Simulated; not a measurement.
**A Fermi-surface study of Cs (space group C2/m, No. 12)**

```
Cs
1.0
     3.01901   -4.33813    0.00000
     3.01901    4.33813    0.00000
    -2.57494    0.00000    4.41389
Cs
1
Direct
  0.00000 0.00000 0.50000
```

All numbers here come from an electronic-structure code, DFT PBE, scalar-relativistic, plane waves, PAW; levels and slopes on a dense k mesh at the converged density. No spin polarisation. k mesh for the levels: 14×14×14. Cell and positions as given, without relaxation. The cell comes from a database of computed structures, not from a measurement.

## 1. The sheets

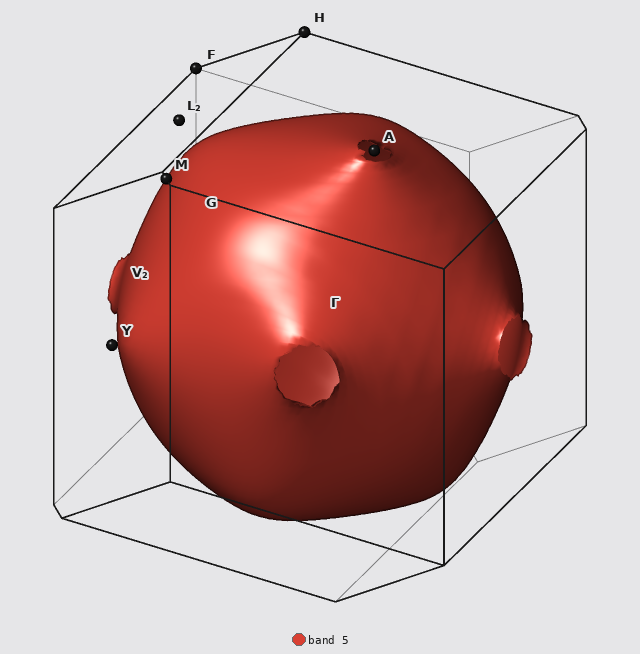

The figure shows the computed Fermi surface of this crystal. One band crosses. The brighter face of a sheet looks towards empty states.

> What does each sheet look like, and where are the electron and hole pockets?

One band crosses the Fermi level; this is a three-dimensional metal.

Band 5: a multiply connected open sheet, with filled and empty regions both running through the repeated zones in all directions (the band is filled at Γ and empty at Y and M).
The shape of the surface of band 5 changes its kind within 0.03 eV of this level, so small parts may appear, vanish, join or separate.

> What does the calculation give for N(E_F) and the Drude plasma frequency?

The density of states at the Fermi level is 1.3 states/eV per primitive cell. The intraband plasma frequencies along the three principal axes, in ascending order, are 2.8, 3.0 and 3.0 eV.

## 2. Speeds

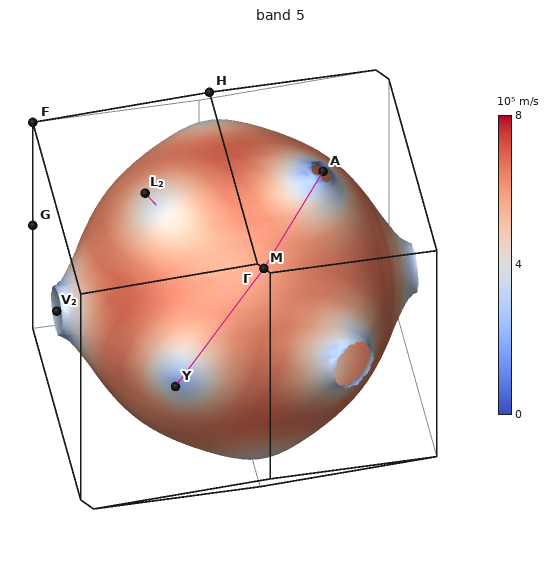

Fermi surface of this crystal, coloured by the Fermi speed.

> How fast are the electrons on each sheet?

Band 5: 3.1 to 6.6 × 10⁵ m/s over most of the sheet, 5.3 × 10⁵ m/s on average over states.

## 3. Nesting

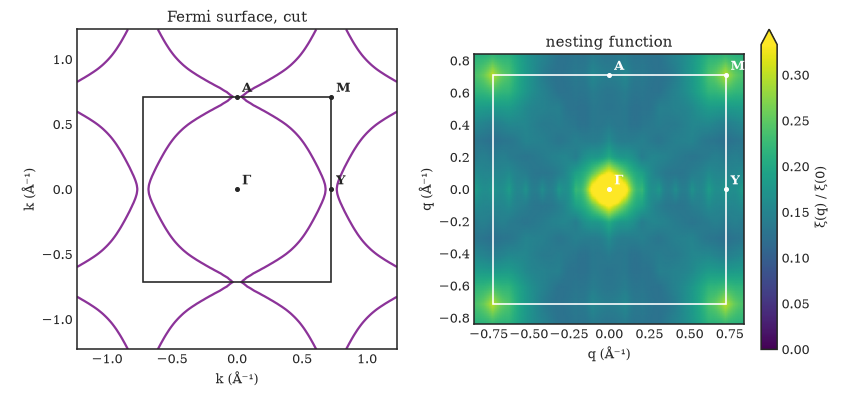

This crystal: a cut of the Fermi surface and the nesting function ξ(q) = Σ δ(ε_k) δ(ε_k+q) over all sheets (each δ a Gaussian as wide as the level changes between mesh points, at least 0.03 eV; heights depend on it), both in the plane through Γ, Y and A.

> Where is the strongest nesting away from q = 0?

The highest maximum lies at M, at q = (−0.50, 0.50, −0.50) in units of the primitive reciprocal vectors. It reaches 0.30 of the value at q = 0, against a mean of 0.14. A peak of ξ alone doesn't prove an instability there.

Spin-orbit coupling is left out; with Cs it can split, shift or remove sheets. The mesh is coarse (steps of 0.10 Å⁻¹). Necks and pockets thinner than about two mesh steps aren't resolved, so separate pockets may in truth be joined.

Time for the whole run: 36 s on 1 thread of AMD EPYC 7R43 64-Core Processor (Zen 3), with other jobs on the host, peak memory 0.82 GiB.
